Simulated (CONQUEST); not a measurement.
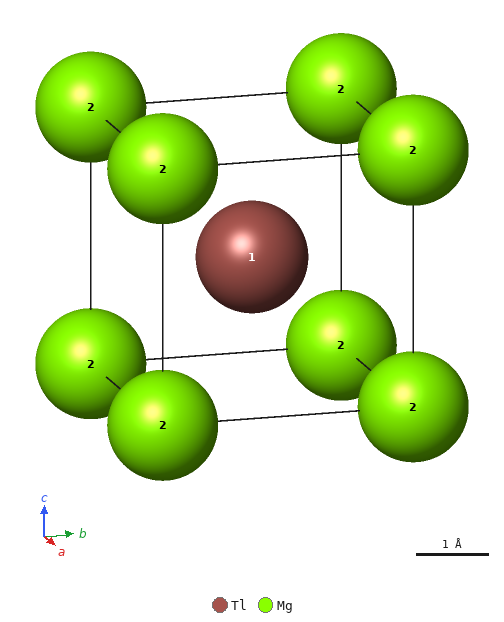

*The starting structure (spheres-only view of the cell of the calculation, seen at an oblique angle; atoms are numbered from 1 in the order of the input).*

# Run report: MgTl, molecular dynamics (part 1 of 3)

- system: MgTl (Pmmm, 2 atoms in the cell)
- method: Kohn-Sham DFT of a periodic cell, PBE, PseudoDojo NC PBE, no spin polarisation (CONQUEST 1.3)

The structure derives from an entry of the Crystallography Open Database. It belongs to a series of runs on one base structure; here: edges of the box strained at random at fixed volume.

Input file:
```
IO.Title MgTl
IO.Coordinates coords.dat
IO.FractionalAtomicCoords T
IO.Iprint 2
IO.Iprint_init 1
General.NumberOfSpecies 2
General.PseudopotentialType hamann
AtomMove.TypeOfRun md
Grid.GridCutoff 100
DM.SolutionMethod diagon
Diag.MPMesh T
Diag.GammaCentred T
Diag.MPMeshX 5
Diag.MPMeshY 5
Diag.MPMeshZ 5
Diag.kT 0.00367493
minE.SCTolerance 1e-5
SC.MaxIters 100
IO.AtomChargeOutput T
AtomMove.NumSteps 20
AtomMove.WriteExtXYZ T
AtomMove.OutputFreq 1
AtomMove.WriteXSF F
IO.Iprint_SC 1
IO.Iprint_DM 1
AtomMove.IonTemperature 600
AtomMove.Timestep 1
MD.Ensemble nvt
General.RNGSeed 83
MD.Thermostat nhc
MD.tauT 50
%block ChemicalSpeciesLabel
1 204.380 Tl
2 24.310 Mg
%endblock
```

Launch command:
```bash
OMP_NUM_THREADS=1 Conquest
```

Output:
```
Simulation cell dimensions:     6.7220 a0 x     6.8711 a0 x     6.9771 a0

      Atomic coordinates (a0)
         Atom         X         Y         Z  Species
            1    3.3610    3.4355    3.4885        1
            2    0.0000    0.0000    0.0000        2

         Monkhorst-Pack mesh:   5 x   5 x   5 gamma-centred
        This calculation includes non-local pseudopotentials,
         with a maximum core radius of      9.03060065

    Job title: MgTl
    Job to be run: NVT MD run for    20 steps
      Initial ion temperature:   600.000K

    Ground state search:
      Support functions represented with PAO basis
      1:1 PAO to SF mapping
      Non-spin-polarised electrons
      Solving for the K matrix using diagonalisation
      Using Fermi-Dirac smearing

    Integration grid size:     32 x   32 x   32

    Integration grid spacing:  0.210 a0 x 0.215 a0 x 0.218 a0

    Number of species:  2
    --------------------------------------------------------
    |   #  mass (au)  Charge (e)  SF Rad (a0)  NSF  Label  |
    --------------------------------------------------------
    |   1    204.380      13.000        8.721   18  Tl     |
    |   2     24.310      10.000        9.375    9  Mg     |
    --------------------------------------------------------
          SCF tolerance:                 0.00001000
          SCF iterations:               100

    The functional used will be GGA PBE96

    Minimum blocs/proc is      512. Maximum blocs/proc is      512
    set_atom_dens: In set_atomic_density, electrons :      23.000000000000

    Screened ion int: energy:     -90.676872679214 Ha

    md_run: starting MD run with     20 steps
    init_md: MD ensemble is nvt
    init_vel: initial kinetic energy is     600.000 K
    init_thermo: starting
    init_nhc: Parameters:
       Number of NHC thermostats n_nhc =          5
       NHC velocity drag factor t_drag =      1.00000000
       Multiple time step order  n_mts =          1
       Yoshida-Suzuki order      n_ys  =          1
      YS time steps:          1.00
      ion  NHC masses:    0.721936    0.120323    0.120323    0.120323    0.120323
    init_thermo: Thermostat type: nhc
    init_thermo: Extended system: T
    init_thermo:Target temperature        T_ext =     600.00
    init_thermo:Coupling time period      tau_T =      50.00
    init_baro:Barostat type:   none
    init_baro:Extended system: T
          Harris-Foulkes Energy            :      -120.184153079938369 Ha
          Free Energy (E-TS)               :      -120.184716638744092 Ha
          Harris-Foulkes Energy            :      -120.177288800181529 Ha
          Free Energy (E-TS)               :      -120.177858249410761 Ha
          Harris-Foulkes Energy            :      -120.176668050455874 Ha
          Free Energy (E-TS)               :      -120.177241616788905 Ha
          Harris-Foulkes Energy            :      -120.176648650915013 Ha
          Free Energy (E-TS)               :      -120.177223194668116 Ha
          Harris-Foulkes Energy            :      -120.176648726372292 Ha
          Free Energy (E-TS)               :      -120.177223072522850 Ha
      PulayMixSC: Reached SCF tolerance of  0.86276E-06 after      5 iterations
      | Number of electrons      =        23.000028
      | GS Energy as E-(1/2)TS   =      -120.176935899447571 Ha
      | Free Energy as E-TS      =      -120.177223072522850 Ha
      |* Harris-Foulkes energy   =      -120.176648726372292 Ha
      |* DFT total energy        =      -120.176648725064922 Ha

      force: Maximum force :        0.00000000(Ha/a0) on atom         2 in z direction
      force: Force Residual:        0.00000000 Ha/a0
      force: Total stress:         -2.55690095    -1.99545633    -1.87941233 GPa
      force: Average pressure:      2.14392321 GPa

      get_E_and_F: Change in energy during last step of electronic optimisation: -0.75457E-07

    MD step:      0 KE:         0.00570018 Ha IntEnergy:        -120.17664873 Ha TotalEnergy:        -120.17094855 Ha
    Ionic temperature       :    600.00000000 K
    write_md_data: starting

    md_run: iteration     1
    integrate_pt: first call
    update_pos_and_box: starting

    Screened ion int: energy:     -90.676830191866 Ha

          Harris-Foulkes Energy            :      -120.176966888888586 Ha
          Free Energy (E-TS)               :      -120.177541254897420 Ha
      PulayMixSC: reached SCF residual of  0.66788E-05 after      1 iterations
      | Number of electrons      =        23.000000
      | GS Energy as E-(1/2)TS   =      -120.177254071893003 Ha
      | Free Energy as E-TS      =      -120.177541254897420 Ha
      |* Harris-Foulkes energy   =      -120.176966888888586 Ha
      |* DFT total energy        =      -120.176966785872708 Ha

      force: Maximum force :        0.02318067(Ha/a0) on atom         2 in y direction
      force: Force Residual:        0.02181346 Ha/a0
      force: Total stress:         -2.61407450    -2.11885813    -1.96216976 GPa
      force: Average pressure:      2.23170080 GPa

      get_E_and_F: Change in energy during last step of electronic optimisation: -0.12018E+03
    integrate_pt: second call

    MD step:      1 KE:         0.00559670 Ha IntEnergy:        -120.17696689 Ha TotalEnergy:        -120.17137019 Ha
    Ionic temperature       :    589.10788385 K
    Maximum force:               0.02318067 Ha/a0
    Force Residual:              0.02181346 Ha/a0
    Energy change:              -0.00031816 Ha
    Conserved quantity H'   :   -120.16820342 Ha
    Components of conserved quantity
    Kinetic energy          :      0.00559670 Ha
    Potential energy        :   -120.17696689 Ha
    Nose-Hoover energy      :      0.00396311 Ha

      Simulation cell dimensions:     6.7220 a0 x     6.8711 a0 x     6.9771 a0

      Atomic coordinates (a0)
         Atom         X         Y         Z  Species
            1    3.3602    3.4338    3.4898        1
            2    0.0066    0.0145    6.9665        2
    get_T_and_KE: KE:     0.005198 Ha
    get_T_and_KE: T:    547.098851 K
    get_P_and_stress:  P:     2.548053 GPa
    get_P_and_stress: PV:     0.000000 Ha
    write_md_data: starting

    md_run: iteration     2
    integrate_pt: first call
    update_pos_and_box: starting

    Screened ion int: energy:     -90.676705705925 Ha

          Harris-Foulkes Energy            :      -120.177750341656775 Ha
          Free Energy (E-TS)               :      -120.178324604361052 Ha
      PulayMixSC: reached SCF residual of  0.55792E-05 after      1 iterations
      | Number of electrons      =        23.000000
      | GS Energy as E-(1/2)TS   =      -120.178037473008914 Ha
      | Free Energy as E-TS      =      -120.178324604361052 Ha
      |* Harris-Foulkes energy   =      -120.177750341656775 Ha
      |* DFT total energy        =      -120.177750308688715 Ha

      force: Maximum force :        0.03617961(Ha/a0) on atom         2 in y direction
      force: Force Residual:        0.03433768 Ha/a0
      force: Total stress:         -2.74131180    -2.42463567    -2.14740116 GPa
      force: Average pressure:      2.43778288 GPa

      get_E_and_F: Change in energy during last step of electronic optimisation: -0.12018E+03
    integrate_pt: second call

    MD step:      2 KE:         0.00557962 Ha IntEnergy:        -120.17775034 Ha TotalEnergy:        -120.17217073 Ha
    Ionic temperature       :    587.30963126 K
    Maximum force:               0.03617961 Ha/a0
    Force Residual:              0.03433768 Ha/a0
    Energy change:              -0.00078345 Ha
    Conserved quantity H'   :   -120.16820762 Ha
    Components of conserved quantity
    Kinetic energy          :      0.00557962 Ha
    Potential energy        :   -120.17775034 Ha
    Nose-Hoover energy      :      0.00472547 Ha

      Simulation cell dimensions:     6.7220 a0 x     6.8711 a0 x     6.9771 a0

      Atomic coordinates (a0)
         Atom         X         Y         Z  Species
            1    3.3595    3.4322    3.4910        1
            2    0.0130    0.0288    6.9561        2
    get_T_and_KE: KE:     0.005178 Ha
    get_T_and_KE: T:    545.087154 K
    get_P_and_stress:  P:     2.752972 GPa
    get_P_and_stress: PV:     0.000000 Ha
    write_md_data: starting

    md_run: iteration     3
    integrate_pt: first call
    update_pos_and_box: starting

    Screened ion int: energy:     -90.676495489528 Ha

          Harris-Foulkes Energy            :      -120.178722608661602 Ha
          Free Energy (E-TS)               :      -120.179296710624570 Ha
      PulayMixSC: reached SCF residual of  0.60620E-05 after      1 iterations
      | Number of electrons      =        23.000000
      | GS Energy as E-(1/2)TS   =      -120.179009659643086 Ha
      | Free Energy as E-TS      =      -120.179296710624570 Ha
      |* Harris-Foulkes energy   =      -120.178722608661602 Ha
      |* DFT total energy        =      -120.178722532883214 Ha

      force: Maximum force :        0.03653213(Ha/a0) on atom         2 in y direction
      force: Force Residual:        0.03544868 Ha/a0
      force: Total stress:         -2.88781081    -2.80462876    -2.39878847 GPa
      force: Average pressure:      2.69707601 GPa

      get_E_and_F: Change in energy during last step of electronic optimisation: -0.12018E+03
    integrate_pt: second call

    MD step:      3 KE:         0.00575225 Ha IntEnergy:        -120.17872261 Ha TotalEnergy:        -120.17297035 Ha
    Ionic temperature       :    605.48154102 K
    Maximum force:               0.03653213 Ha/a0
    Force Residual:              0.03544868 Ha/a0
    Energy change:              -0.00097227 Ha
    Conserved quantity H'   :   -120.16824488 Ha
    Components of conserved quantity
    Kinetic energy          :      0.00575225 Ha
    Potential energy        :   -120.17872261 Ha
    Nose-Hoover energy      :      0.00549194 Ha

      Simulation cell dimensions:     6.7220 a0 x     6.8711 a0 x     6.9771 a0

      Atomic coordinates (a0)
         Atom         X         Y         Z  Species
            1    3.3588    3.4305    3.4922        1
            2    0.0195    0.0433    6.9454        2
    get_T_and_KE: KE:     0.005340 Ha
    get_T_and_KE: T:    562.132511 K
    get_P_and_stress:  P:     3.022121 GPa
    get_P_and_stress: PV:     0.000000 Ha
    write_md_data: starting

    md_run: iteration     4
    integrate_pt: first call
    update_pos_and_box: starting

    Screened ion int: energy:     -90.676195044144 Ha

          Harris-Foulkes Energy            :      -120.179630359316079 Ha
          Free Energy (E-TS)               :      -120.180204236807739 Ha
      PulayMixSC: reached SCF residual of  0.57872E-05 after      1 iterations
      | Number of electrons      =        23.000000
      | GS Energy as E-(1/2)TS   =      -120.179917298061909 Ha
      | Free Energy as E-TS      =      -120.180204236807739 Ha
      |* Harris-Foulkes energy   =      -120.179630359316079 Ha
      |* DFT total energy        =      -120.179630317843689 Ha

      force: Maximum force :        0.02896684(Ha/a0) on atom         2 in y direction
      force: Force Residual:        0.02962535 Ha/a0
      force: Total stress:         -3.03247330    -3.18545209    -2.67212205 GPa
      force: Average pressure:      2.96334914 GPa

      get_E_and_F: Change in energy during last step of electronic optimisation: -0.12018E+03
    integrate_pt: second call

    MD step:      4 KE:         0.00584959 Ha IntEnergy:        -120.17963036 Ha TotalEnergy:        -120.17378077 Ha
    Ionic temperature       :    615.72684200 K
    Maximum force:               0.02896684 Ha/a0
    Force Residual:              0.02962535 Ha/a0
    Energy change:              -0.00090775 Ha
    Conserved quantity H'   :   -120.16828884 Ha
    Components of conserved quantity
    Kinetic energy          :      0.00584959 Ha
    Potential energy        :   -120.17963036 Ha
    Nose-Hoover energy      :      0.00626564 Ha

      Simulation cell dimensions:     6.7220 a0 x     6.8711 a0 x     6.9771 a0

      Atomic coordinates (a0)
         Atom         X         Y         Z  Species
            1    3.3580    3.4289    3.4934        1
            2    0.0260    0.0580    6.9344        2
    get_T_and_KE: KE:     0.005437 Ha
    get_T_and_KE: T:    572.275169 K
    get_P_and_stress:  P:     3.294259 GPa
    get_P_and_stress: PV:     0.000000 Ha
    write_md_data: starting

    md_run: iteration     5
    integrate_pt: first call
    update_pos_and_box: starting

    Screened ion int: energy:     -90.675806197121 Ha

          Harris-Foulkes Energy            :      -120.180332932398429 Ha
          Free Energy (E-TS)               :      -120.180906518343548 Ha
      PulayMixSC: reached SCF residual of  0.59526E-05 after      1 iterations
      | Number of electrons      =        23.000000
      | GS Energy as E-(1/2)TS   =      -120.180619725370988 Ha
      | Free Energy as E-TS      =      -120.180906518343548 Ha
      |* Harris-Foulkes energy   =      -120.180332932398429 Ha
      |* DFT total energy        =      -120.180332865557645 Ha

      force: Maximum force :        0.02229785(Ha/a0) on atom         2 in z direction
      force: Force Residual:        0.02165204 Ha/a0
      force: Total stress:         -3.16550070    -3.50997469    -2.95778968 GPa
      force: Average pressure:      3.21108836 GPa

      get_E_and_F: Change in energy during last step of electronic optimisation: -0.12018E+03
    integrate_pt: second call

    MD step:      5 KE:         0.00574842 Ha IntEnergy:        -120.18033293 Ha TotalEnergy:        -120.17458451 Ha
    Ionic temperature       :    605.07837674 K
    Maximum force:               0.02229785 Ha/a0
    Force Residual:              0.02165204 Ha/a0
    Energy change:              -0.00070257 Ha
    Conserved quantity H'   :   -120.16831887 Ha
    Components of conserved quantity
    Kinetic energy          :      0.00574842 Ha
    Potential energy        :   -120.18033293 Ha
    Nose-Hoover energy      :      0.00702452 Ha

      Simulation cell dimensions:     6.7220 a0 x     6.8711 a0 x     6.9771 a0

      Atomic coordinates (a0)
         Atom         X         Y         Z  Species
            1    3.3573    3.4272    3.4947        1
            2    0.0325    0.0726    6.9233        2
    get_T_and_KE: KE:     0.005352 Ha
    get_T_and_KE: T:    563.379182 K
    get_P_and_stress:  P:     3.536854 GPa
    get_P_and_stress: PV:     0.000000 Ha
    write_md_data: starting

    md_run: iteration     6
    integrate_pt: first call
    update_pos_and_box: starting

    Screened ion int: energy:     -90.675338090973 Ha

          Harris-Foulkes Energy            :      -120.180800254464629 Ha
          Free Energy (E-TS)               :      -120.181373495671110 Ha
      PulayMixSC: reached SCF residual of  0.56668E-05 after      1 iterations
      | Number of electrons      =        23.000000
      | GS Energy as E-(1/2)TS   =      -120.181086875067862 Ha
      | Free Energy as E-TS      =      -120.181373495671110 Ha
      |* Harris-Foulkes energy   =      -120.180800254464629 Ha
      |* DFT total energy        =      -120.180800211959948 Ha

      force: Maximum force :        0.01722114(Ha/a0) on atom         2 in z direction
      force: Force Residual:        0.01460103 Ha/a0
      force: Total stress:         -3.28932074    -3.73154907    -3.22255841 GPa
      force: Average pressure:      3.41447607 GPa

      get_E_and_F: Change in energy during last step of electronic optimisation: -0.12018E+03
    integrate_pt: second call

    MD step:      6 KE:         0.00544860 Ha IntEnergy:        -120.18080025 Ha TotalEnergy:        -120.17535165 Ha
    Ionic temperature       :    573.51929439 K
    Maximum force:               0.01722114 Ha/a0
    Force Residual:              0.01460103 Ha/a0
    Energy change:              -0.00046732 Ha
    Conserved quantity H'   :   -120.16832713 Ha
    Components of conserved quantity
    Kinetic energy          :      0.00544860 Ha
    Potential energy        :   -120.18080025 Ha
    Nose-Hoover energy      :      0.00773764 Ha

      Simulation cell dimensions:     6.7220 a0 x     6.8711 a0 x     6.9771 a0

      Atomic coordinates (a0)
         Atom         X         Y         Z  Species
            1    3.3565    3.4255    3.4959        1
            2    0.0389    0.0869    6.9123        2
    get_T_and_KE: KE:     0.005086 Ha
    get_T_and_KE: T:    535.355533 K
    get_P_and_stress:  P:     3.724038 GPa
    get_P_and_stress: PV:     0.000000 Ha
    write_md_data: starting

    md_run: iteration     7
    integrate_pt: first call
    update_pos_and_box: starting

    Screened ion int: energy:     -90.674804333513 Ha

          Harris-Foulkes Energy            :      -120.181062396030356 Ha
          Free Energy (E-TS)               :      -120.181635243870630 Ha
      PulayMixSC: reached SCF residual of  0.56086E-05 after      1 iterations
      | Number of electrons      =        23.000000
      | GS Energy as E-(1/2)TS   =      -120.181348819950486 Ha
      | Free Energy as E-TS      =      -120.181635243870630 Ha
      |* Harris-Foulkes energy   =      -120.181062396030356 Ha
      |* DFT total energy        =      -120.181062340609856 Ha

      force: Maximum force :        0.01247625(Ha/a0) on atom         2 in z direction
      force: Force Residual:        0.00986069 Ha/a0
      force: Total stress:         -3.42964139    -3.86729538    -3.47570887 GPa
      force: Average pressure:      3.59088188 GPa

      get_E_and_F: Change in energy during last step of electronic optimisation: -0.12018E+03
    integrate_pt: second call

    MD step:      7 KE:         0.00501081 Ha IntEnergy:        -120.18106240 Ha TotalEnergy:        -120.17605158 Ha
    Ionic temperature       :    527.43749173 K
    Maximum force:               0.01247625 Ha/a0
    Force Residual:              0.00986069 Ha/a0
    Energy change:              -0.00026214 Ha
    Conserved quantity H'   :   -120.16831395 Ha
    Components of conserved quantity
    Kinetic energy          :      0.00501081 Ha
    Potential energy        :   -120.18106240 Ha
    Nose-Hoover energy      :      0.00837884 Ha

      Simulation cell dimensions:     6.7220 a0 x     6.8711 a0 x     6.9771 a0

      Atomic coordinates (a0)
         Atom         X         Y         Z  Species
            1    3.3558    3.4239    3.4972        1
            2    0.0451    0.1004    6.9014        2
    get_T_and_KE: KE:     0.004693 Ha
    get_T_and_KE: T:    494.028029 K
    get_P_and_stress:  P:     3.876547 GPa
    get_P_and_stress: PV:     0.000000 Ha
    write_md_data: starting
```

Time and hardware: the PBE dynamics run behind this took 2.3 min on one thread of Intel Xeon 6975P-C (Granite Rapids). The host was shared with other jobs.
